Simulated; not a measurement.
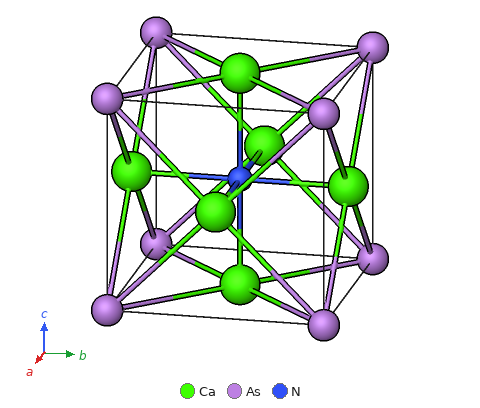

Ca3AsN, space group Pm-3m (No. 221), a = 4.751 Å, b = 4.751 Å, c = 4.751 Å, α = 90.00°, β = 90.00°, γ = 90.00°

| site | Wyckoff | x | y | z |
| --- | --- | --- | --- | --- |
| Ca | 3c | 0.5000 | 0.5000 | 0.0000 |
| As | 1a | 0.0000 | 0.0000 | 0.0000 |
| N | 1b | 0.5000 | 0.5000 | 0.5000 |

The structure is a calculation's input; it may be strained or unrelaxed.

How is the cell volume shared among the sites in a plain Voronoi partition?

```tsv
site	faces above 1 % of the sphere	volume (Å³)	solid angle by neighbour (%)
Ca	14	22.34	As 33 Ca 33 N 33
As	12	26.81	Ca 100
N	6	13.40	Ca 100
```

Weighted by multiplicity the volumes add up to the cell volume, 107.2 Å³.

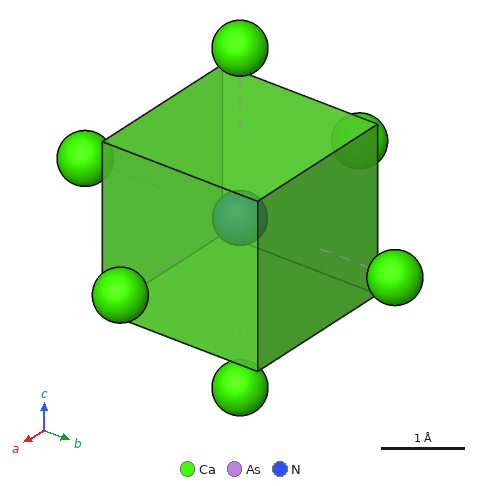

The computed Voronoi cell of N, with the neighbours that bound it.

Time and hardware: the PBE single point behind this (5 atoms in its input) took 3.7 s of wall time on one thread of Arm Neoverse N1. The host was shared with other jobs. The program was a development build.
